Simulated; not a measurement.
# Co (P6_3/mmc): equation of state

Aim: energy against volume of Co in PBE, for its equilibrium volume and stiffness.

Program: an electronic-structure code. These are calculated values, not measurements. Logs are shortened: lines on timing, memory, paths and dates and some standing lists are left out, and cuts for length are marked.

### 1 The crystal as given

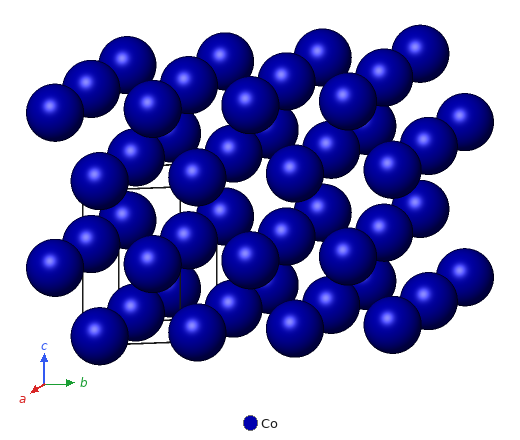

The structure, seen slightly off an axis (cobalt blue).

### 2 Single point, PBE, collinear spin, ferromagnetic start, 10.00 Å³/atom (volume scaled by 0.94)

Input file input.yaml:

```yaml
crystal:
  lattice:
    - [2.4215367659, 0.0, 0.0]
    - [-1.210768383, 2.0971123555, 0.0]
    - [0.0, 0.0, 3.9390568819]
  atoms:
    - { symbol: Co, position: [0.6666666667, 0.3333333333, 0.75], spin: 2.0 }
    - { symbol: Co, position: [0.3333333333, 0.6666666667, 0.25], spin: 2.0 }
hamiltonian:
  xc: pbe
  pseudopotentials: { kind: paw }
magnetization:
  spin_polarized: true
kpoints:
  mp_grid: { grid: [12, 12, 7] }
scf:
  occupations: { method: fermi_dirac, width: 0.05 }
output:
  forces: true
  stress: true
  eigenvalues: true
```

Potentials or basis: built-in PAW.

Launch:

```
> dft run input.yaml --threads 1 --pin off --max-ram 2560MiB --backend cpu --events-out ev --progress --plain --runs-dir out
```

Standard output:

```text
Warning: RAYON_NUM_THREADS=1 ignored (pool sized by the plan → 1); use --threads N
Engine: dft, aarch64-unknown-linux-gnu
Pseudopotentials: kind: paw
Pseudopotential: Co, paw, valence charge 17, recommended cutoff 420 eV (normal), Co.paw
Functional definition: PBE
  parameter kappa = 0.804
  parameter beta = 0.06672455060314922
  exchange = pbe_x(kappa = kappa, mu = beta*pi^2/3)
  correlation = pbe_c(beta = beta)
Crystal: 2 atoms, lattice volume = 20.003 Å³
Basis set: ecut = 420 eV, 379 PW (Γ), exchange–correlation on 36×36×54 points (8 copies of the dense FFT grid, shifted against one another)
Bands: 23, of which v1, the nominal top of the filled ones, is band 17 counted from 1 (16 counted from 0)
Symmetry: 24 space group operations
Space group: P63/mmc (ITA 194), of the structure as read, at distance tolerance 2.7e-5 Å
Magnetic group: BNS 194.263 (UNI 1493), of the structure as read, at distance tolerance 2.7e-5 Å
k-points: 76 of 1008
Non-local potential: Co, projectors of the file, l = 0: 3, l = 1: 2, l = 2: 3, l = 3: 1
PAW form: soft (Blöchl's): semilocal exchange-correlation on the pseudo side does not see the compensation charge
PAW one-centre angular grid: Co, 590 points (default); XC on 64 Gauss nodes
Initial density: superposition of atomic densities (chi_scale 0.1, normalization cell)
Starting moments: Σ|m| = 4 μB on 2 of 2 sites
Initial wavefunctions: pseudopotential atomic-orbital guess
Functional: x = pbe(κ = 0.804, μ = 0.2195149727645171), c = pbe(β = 0.06672455060314922)
SCF iter   1: F=—  HF=-10251.442965 eV  |F-HF|=—  |Δ(HF+E_count)|=         —  Δρ=8.88e-2 (↑8.88e-2 ↓7.42e-2)  dr2=2.88e0  dr2_m=8.23e-2  M=3.218 μB ∫|m|=3.339 μB  β_m=0.30  ethr=3.10e-3  ⟨swp⟩=5.2  Hψ=13143  notcnv=0
Mixer restart at iter 1: flushing history
preconditioner: auto → none  [metal: Δε(μ)=0.003 eV  Ē_g=9.771 eV  σ=0.050 eV  W_gap=0.01  n_scr=2 (ndim 8)  ℏωp=35.2 eV  f_vac=0.000  D(μ)=2.26/eV (n_scr^D=34)  sad-step TF]
SCF iter   2: F=—  HF=-10250.557334 eV  |F-HF|=—  |Δ(HF+E_count)|=   8.86e-1  Δρ=2.87e-2 (↑1.61e-2 ↓2.87e-2)  dr2=2.05e-1  dr2_m=3.75e-2  M=3.327 μB ∫|m|=3.491 μB  β_m=0.34  ethr=3.10e-3  ⟨swp⟩=2.7  Hψ=6852  notcnv=0  defer=95
SCF iter   3: F=—  HF=-10251.209637 eV  |F-HF|=—  |Δ(HF+E_count)|=   6.52e-1  Δρ=1.60e-2 (↑1.60e-2 ↓1.11e-2)  dr2=2.56e-2  dr2_m=1.51e-2  M=3.264 μB ∫|m|=3.468 μB  β_m=0.48  ethr=6.02e-4  ⟨swp⟩=2.1  Hψ=4844  notcnv=0  defer=95
SCF iter   4: F=—  HF=-10251.848803 eV  |F-HF|=—  |Δ(HF+E_count)|=   6.39e-1  Δρ=1.40e-2 (↑1.29e-2 ↓1.40e-2)  dr2=6.19e-2  dr2_m=5.57e-3  M=3.169 μB ∫|m|=3.413 μB  β_m=0.74  ethr=7.53e-5  ⟨swp⟩=2.9  Hψ=6545  notcnv=0  defer=95
SCF iter   5: F=—  HF=-10252.178666 eV  |F-HF|=—  |Δ(HF+E_count)|=   3.30e-1  Δρ=7.01e-3 (↑4.68e-3 ↓7.01e-3)  dr2=1.45e-2  dr2_m=7.48e-4  M=3.078 μB ∫|m|=3.354 μB  β_m=0.85  ethr=7.53e-5  ⟨swp⟩=2.4  Hψ=7281  notcnv=0  defer=82
SCF iter   6: F=—  HF=-10252.200965 eV  |F-HF|=—  |Δ(HF+E_count)|=   2.23e-2  Δρ=1.11e-3 (↑1.11e-3 ↓3.15e-4)  dr2=1.14e-4  dr2_m=6.31e-5  M=3.047 μB ∫|m|=3.333 μB  β_m=0.93  ethr=4.26e-5  ⟨swp⟩=2.4  Hψ=6677  notcnv=0  defer=67
SCF iter   7: F=—  HF=-10252.201235 eV  |F-HF|=—  |Δ(HF+E_count)|=   2.70e-4  Δρ=3.56e-4 (↑3.56e-4 ↓3.16e-4)  dr2=9.74e-7  dr2_m=2.00e-5  M=3.044 μB ∫|m|=3.331 μB  β_m=0.96  ethr=3.36e-7  ⟨swp⟩=1.7  Hψ=4331  notcnv=0  defer=63
SCF iter   8: F=—  HF=-10252.201247 eV  |F-HF|=—  |Δ(HF+E_count)|=   1.19e-5  Δρ=1.42e-4 (↑1.42e-4 ↓1.01e-4)  dr2=1.98e-7  dr2_m=2.67e-6  M=3.043 μB ∫|m|=3.330 μB  β_m=0.98  ethr=2.86e-9  ⟨swp⟩=2.2  Hψ=5907  notcnv=0  defer=63
SCF iter   9: F=—  HF=-10252.201247 eV  |F-HF|=—  |Δ(HF+E_count)|=   1.61e-7  Δρ=2.31e-5 (↑2.31e-5 ↓3.61e-6)  dr2=4.20e-8  dr2_m=2.85e-8  M=3.043 μB ∫|m|=3.330 μB  β_m=0.99  ethr=5.81e-10  ⟨swp⟩=2.0  Hψ=5123  notcnv=0  defer=63
SCF iter  10: F=-10252.201247 eV  HF=-10252.201247 eV  |F-HF|=1.55e-9  |Δ(HF+E_count)|=   6.93e-9  Δρ=2.66e-6 (↑1.56e-6 ↓2.66e-6)  dr2=1.98e-9  dr2_m=1.08e-10  M=3.043 μB ∫|m|=3.330 μB  ethr=1.23e-10  ⟨swp⟩=3.7  Hψ=11227  notcnv=0
SCF 1 converged in 10 iterations: F = -10252.201247 eV  dr2 = 1.98e-9
SCF converged after 10 iterations
Magnetization: 3.0434 μB (18.5217 up, 15.4783 down)
Absolute magnetization: 3.3317 μB (∫|ρ↑−ρ↓|, with the PAW one-centre terms)
Spin contamination: 0.0449 ħ² per cell (⟨S²⟩ above its minimum at these occupations)
Per-site moments (μB) at R_I (Å): [(1.5881999164138048, 0.9963096809807415), (1.588199916413805, 0.9963096809807415)]
Free energy (F): -10252.201247 eV
Harris-Foulkes:  -10252.201247 eV  (|F-HF|=1.55e-9)
Internal energy: -10252.186872 eV  (E = F + TS)
E sigma→0 (E₀):  -10252.194059 eV
Entropy (-TS):   -0.014375 eV (-7.187 meV/atom)
Fermi energy:    20.591636 eV
--- Per-component energies (eV) ---
  E_band       = -427.097932
  E_kinetic    = 912.804701
  E_local      = -5430.944208  (includes V_loc(G=0)·N_el)
  E_nonlocal   = 908.022452
  E_hartree    = 2287.205622
  E_xc         = -319.947892
  E_vxc        = -413.021401  (∫ρ·V_xc dr)
  E_paw        = -3030.897269  (= ΣΔE_a)
  E_vpaw       = -978.375134  (= ΣTr[D̂ρ^β])
  E_aug_tail   = 0.000242  (compensation charges beyond the density's cutoff)
  E_ewald      = -5578.430520
  E_smearing   = -0.014375  (= −TS)
  E_closure    = -0.000000  (closes the sum)
  Σ components = -10252.201247   (vs F -10252.201247, Δ=0.00e0)
--- Forces (eV/Å), atoms counted from 1 ---
  atom   1  Co    -0.00000000    -0.00000000     0.00000000
  atom   2  Co     0.00000000     0.00000000     0.00000000
  max |Σ_I F_I| component: 9.25e-18 eV/Å
--- Stress (GPa, compression-positive) ---
       21.807641       0.000000       0.000000
        0.000000      21.807641       0.000000
        0.000000       0.000000      18.915560
  P = ⅓ Tr σ = 20.8436 GPa (208.436 kbar)
--- Band table (eV; the first three rows and the last of 152) ---
  k-point 0 ↑: bands = ["-75.4916", "-75.4116", "-38.9391", "-38.5596", "-38.5596", "-38.5044", "-38.4987", "-38.4987", "11.0852", "15.0129", "17.8322", "17.8933", "17.8933", "18.2486", "18.2486", "18.6762", "18.6762", "19.9135", "19.9135", "20.3083", "27.5750", "43.1033", "46.3762"]
  k-point 1 ↑: bands = ["-75.4877", "-75.4156", "-38.9179", "-38.5566", "-38.5566", "-38.5263", "-38.5017", "-38.5017", "11.3026", "14.9693", "17.7723", "17.8387", "17.8387", "18.1871", "18.1871", "18.8127", "18.8127", "19.5592", "19.9004", "19.9004", "28.7365", "42.9722", "45.0271"]
  k-point 2 ↑: bands = ["-75.4766", "-75.4267", "-38.8585", "-38.5875", "-38.5481", "-38.5481", "-38.5102", "-38.5102", "11.9328", "14.7093", "17.6221", "17.7726", "17.7726", "18.0405", "18.0405", "18.2920", "19.1073", "19.1073", "19.8351", "19.8351", "31.3515", "41.3702", "43.5249"]
  k-point 75 ↓: bands = ["-73.4384", "-73.4384", "-36.9502", "-36.9502", "-36.8781", "-36.8470", "-36.6669", "-36.6669", "17.5639", "17.6591", "17.6936", "17.6936", "18.6197", "18.6197", "20.1944", "20.4862", "21.7571", "21.7571", "27.3948", "27.3948", "28.5368", "29.8384", "31.7807"]
```

Wall time 4.4 s (1 thread of Arm Neoverse V2, shared host); peak memory 0.33 GiB.

What came out:

- Free energy: -10252.2012 eV
- Pressure: 20.8 GPa
- Band gap on the k mesh: none (metal or under the smearing width)
- Net moment: 3.04 μB per cell
- Absolute moment: 3.33 μB per cell
- Site moments: Co +1.59 μB

### 3 Single point, PBE, collinear spin, ferromagnetic start, 10.21 Å³/atom (volume scaled by 0.96)

Changes to input.yaml since step 2:

```diff
@@ -2,5 +2,5 @@
   lattice:
-    - [2.4215367659, 0.0, 0.0]
-    - [-1.210768383, 2.0971123555, 0.0]
-    - [0.0, 0.0, 3.9390568819]
+    - [2.4385904036, 0.0, 0.0]
+    - [-1.2192952018, 2.1118812389, 0.0]
+    - [0.0, 0.0, 3.9667976331]
   atoms:
@@ -21 +21,5 @@
   eigenvalues: true
+  write_density: true
+  write_potential: true
+  elf: true
+  volumetric_format: npy
```

Potentials or basis: built-in PAW.

Launch:

```
> dft run input.yaml --threads 1 --pin off --max-ram 2560MiB --backend cpu --events-out ev --progress --plain --runs-dir out
```

Run time: 5.4 s. Hardware: 1 thread of Arm Neoverse V2, shared host; peak memory 0.33 GiB.

Results (log left out):

| Property | Result |
| --- | --- |
| Free energy | -10252.2485 eV |
| Pressure | 14.9 GPa |
| Band gap on the k mesh | none (metal or under the smearing width) |
| Net moment | 3.10 μB per cell |
| Absolute moment | 3.40 μB per cell |
| Site moments | Co +1.62 μB |

### 4 Single point, PBE, collinear spin, ferromagnetic start, 10.43 Å³/atom (volume scaled by 0.98)

Changes to input.yaml since step 3:

```diff
@@ -2,5 +2,5 @@
   lattice:
-    - [2.4385904036, 0.0, 0.0]
-    - [-1.2192952018, 2.1118812389, 0.0]
-    - [0.0, 0.0, 3.9667976331]
+    - [2.4554087999, 0.0, 0.0]
+    - [-1.2277044, 2.1264463974, 0.0]
+    - [0.0, 0.0, 3.9941557227]
   atoms:
@@ -21,5 +21 @@
   eigenvalues: true
-  write_density: true
-  write_potential: true
-  elf: true
-  volumetric_format: npy
```

Potentials or basis: built-in PAW.

Launch:

```
> dft run input.yaml --threads 1 --pin off --max-ram 2560MiB --backend cpu --events-out ev --progress --plain --runs-dir out
```

Standard output:

```text
Warning: RAYON_NUM_THREADS=1 ignored (pool sized by the plan → 1); use --threads N
Engine: dft, aarch64-unknown-linux-gnu
Pseudopotentials: kind: paw
Pseudopotential: Co, paw, valence charge 17, recommended cutoff 420 eV (normal), Co.paw
Functional definition: PBE
  parameter kappa = 0.804
  parameter beta = 0.06672455060314922
  exchange = pbe_x(kappa = kappa, mu = beta*pi^2/3)
  correlation = pbe_c(beta = beta)
Crystal: 2 atoms, lattice volume = 20.855 Å³
Basis set: ecut = 420 eV, 391 PW (Γ), exchange–correlation on 36×36×54 points (8 copies of the dense FFT grid, shifted against one another)
[... 46 lines left out ...]
  E_vpaw       = -977.517554  (= ΣTr[D̂ρ^β])
  E_aug_tail   = 0.000156  (compensation charges beyond the density's cutoff)
  E_ewald      = -5501.476822
  E_smearing   = -0.015682  (= −TS)
  E_closure    = 0.000000  (closes the sum)
  Σ components = -10252.280785   (vs F -10252.280785, Δ=0.00e0)
--- Forces (eV/Å), atoms counted from 1 ---
  atom   1  Co     0.00000000     0.00000000     0.00000000
  atom   2  Co    -0.00000000    -0.00000000     0.00000000
  max |Σ_I F_I| component: 4.63e-18 eV/Å
--- Stress (GPa, compression-positive) ---
       10.497015       0.000000       0.000000
        0.000000      10.497015      -0.000000
        0.000000      -0.000000       7.672141
  P = ⅓ Tr σ = 9.5554 GPa (95.554 kbar)
--- Band table (eV; the first three rows and the last of 152) ---
  k-point 0 ↑: bands = ["-76.4785", "-76.4120", "-39.8985", "-39.5709", "-39.5709", "-39.5238", "-39.5178", "-39.5178", "10.3422", "14.2214", "16.8928", "16.9506", "16.9506", "17.2813", "17.2813", "17.6801", "17.6801", "18.8398", "18.8398", "19.3358", "26.1772", "41.7715", "44.6154"]
  k-point 1 ↑: bands = ["-76.4752", "-76.4153", "-39.8802", "-39.5683", "-39.5683", "-39.5426", "-39.5205", "-39.5205", "10.5527", "14.1740", "16.8372", "16.8992", "16.8992", "17.2240", "17.2240", "17.8081", "17.8081", "18.5880", "18.8271", "18.8271", "27.3363", "41.6584", "43.5029"]
  k-point 2 ↑: bands = ["-76.4660", "-76.4246", "-39.8289", "-39.5953", "-39.5609", "-39.5609", "-39.5278", "-39.5278", "11.1638", "13.9033", "16.6976", "16.8369", "16.8369", "17.0872", "17.0872", "17.3454", "18.0838", "18.0838", "18.7651", "18.7651", "29.9234", "39.9089", "42.1096"]
  k-point 75 ↓: bands = ["-74.3709", "-74.3709", "-37.8515", "-37.8515", "-37.7867", "-37.7598", "-37.6091", "-37.6091", "16.7700", "16.8519", "16.8841", "16.8841", "17.7557", "17.7557", "19.2710", "19.5469", "20.7385", "20.7385", "26.1409", "26.1409", "27.2644", "28.5322", "30.3126"]
```

Wall time 4.5 s (1 thread of Arm Neoverse V2, shared host); peak memory 0.33 GiB.

What came out:

* Free energy: -10252.2808 eV
* Pressure: 9.6 GPa
* Band gap on the k mesh: none (metal or under the smearing width)
* Net moment: 3.16 μB per cell
* Absolute moment: 3.47 μB per cell
* Site moments: Co +1.65 μB

### 5 Single point, PBE, collinear spin, ferromagnetic start, 10.64 Å³/atom

Changes to input.yaml since step 4:

```diff
@@ -2,5 +2,5 @@
   lattice:
-    - [2.4554087999, 0.0, 0.0]
-    - [-1.2277044, 2.1264463974, 0.0]
-    - [0.0, 0.0, 3.9941557227]
+    - [2.4719999032, 0.0, 0.0]
+    - [-1.2359999516, 2.1408147143, 0.0]
+    - [0.0, 0.0, 4.02114408]
   atoms:
@@ -21 +21,5 @@
   eigenvalues: true
+  write_density: true
+  write_potential: true
+  elf: true
+  volumetric_format: npy
```

Launch:

```
> dft run input.yaml --threads 1 --pin off --max-ram 2560MiB --backend cpu --events-out ev --progress --plain --runs-dir out
```

Run time: 5.3 s. Hardware: 1 thread of Arm Neoverse V2, shared host; peak memory 0.33 GiB.

It converged, with:

```
Free energy            : -10252.2997 eV
Pressure               : 4.7 GPa
Band gap on the k mesh : none (metal or under the smearing width)
Net moment             : 3.21 μB per cell
Absolute moment        : 3.53 μB per cell
Site moments           : Co +1.68 μB
```

### 6 Single point, PBE, collinear spin, ferromagnetic start, 10.85 Å³/atom (volume scaled by 1.02)

Changes to input.yaml since step 5:

```diff
@@ -2,5 +2,5 @@
   lattice:
-    - [2.4719999032, 0.0, 0.0]
-    - [-1.2359999516, 2.1408147143, 0.0]
-    - [0.0, 0.0, 4.02114408]
+    - [2.4883712406, 0.0, 0.0]
+    - [-1.2441856203, 2.1549927084, 0.0]
+    - [0.0, 0.0, 4.0477749493]
   atoms:
@@ -21,5 +21 @@
   eigenvalues: true
-  write_density: true
-  write_potential: true
-  elf: true
-  volumetric_format: npy
```

Potentials or basis: built-in PAW.

Launch:

```
> dft run input.yaml --threads 1 --pin off --max-ram 2560MiB --backend cpu --events-out ev --progress --plain --runs-dir out
```

Wall time 4.2 s (1 thread of Arm Neoverse V2, shared host); peak memory 0.33 GiB.

Results (log left out):

- Free energy: -10252.3064 eV
- Pressure: 0.4 GPa
- Band gap on the k mesh: none (metal or under the smearing width)
- Net moment: 3.25 μB per cell
- Absolute moment: 3.58 μB per cell
- Site moments: Co +1.70 μB

### 7 Single point, PBE, collinear spin, ferromagnetic start, 11.07 Å³/atom (volume scaled by 1.04)

Changes to input.yaml since step 6:

```diff
@@ -2,5 +2,5 @@
   lattice:
-    - [2.4883712406, 0.0, 0.0]
-    - [-1.2441856203, 2.1549927084, 0.0]
-    - [0.0, 0.0, 4.0477749493]
+    - [2.5045299482, 0.0, 0.0]
+    - [-1.2522649741, 2.1689865596, 0.0]
+    - [0.0, 0.0, 4.0740599388]
   atoms:
@@ -21 +21,5 @@
   eigenvalues: true
+  write_density: true
+  write_potential: true
+  elf: true
+  volumetric_format: npy
```

Launch:

```
> dft run input.yaml --threads 1 --pin off --max-ram 2560MiB --backend cpu --events-out ev --progress --plain --runs-dir out
```

Run time: 5.2 s. Hardware: 1 thread of Arm Neoverse V2, shared host; peak memory 0.34 GiB.

It converged, with:

* Free energy: -10252.3022 eV
* Pressure: -3.5 GPa
* Band gap on the k mesh: none (metal or under the smearing width)
* Net moment: 3.29 μB per cell
* Absolute moment: 3.63 μB per cell
* Site moments: Co +1.72 μB

### 8 Single point, PBE, collinear spin, ferromagnetic start, 11.28 Å³/atom (volume scaled by 1.06)

Changes to input.yaml since step 7:

```diff
@@ -2,5 +2,5 @@
   lattice:
-    - [2.5045299482, 0.0, 0.0]
-    - [-1.2522649741, 2.1689865596, 0.0]
-    - [0.0, 0.0, 4.0740599388]
+    - [2.5204827983, 0.0, 0.0]
+    - [-1.2602413992, 2.1828021331, 0.0]
+    - [0.0, 0.0, 4.1000100648]
   atoms:
@@ -21,5 +21 @@
   eigenvalues: true
-  write_density: true
-  write_potential: true
-  elf: true
-  volumetric_format: npy
```

Launch:

```
> dft run input.yaml --threads 1 --pin off --max-ram 2560MiB --backend cpu --events-out ev --progress --plain --runs-dir out
```

Run time: 4.3 s. Hardware: 1 thread of Arm Neoverse V2, shared host; peak memory 0.34 GiB.

Results (log left out):

```yaml
Free_energy: -10252.2881 eV
Pressure: -7.0 GPa
Band_gap_on_the_k_mesh: none (metal or under the smearing width)
Net_moment: 3.32 μB per cell
Absolute_moment: 3.67 μB per cell
Site_moments: Co +1.74 μB
```

### 9 Equation of state, PBE, collinear spin, ferromagnetic start

Potentials or basis: built-in PAW.

This step only gathers the single runs of the series.

What came out:

```
Equilibrium volume                        : 10.87 Å³/atom
Bulk modulus at fixed shape and positions : 208 GPa
Pressure derivative of the bulk modulus   : 4.2
```

Energy against volume, from the lowest point:
```
volume (Å³/atom)  energy (meV/atom)
          10.002              52.57
          10.215              28.95
          10.427              12.81
          10.640               3.37
          10.853               0.00
          11.066               2.11
          11.279               9.15
```

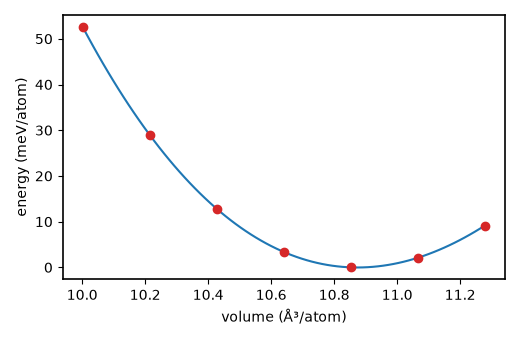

The points and the Birch-Murnaghan fit.

Caveat: the cell was scaled at fixed shape and fractional positions, which overstates the stiffness of a crystal with free parameters, most of all of layers and chains.
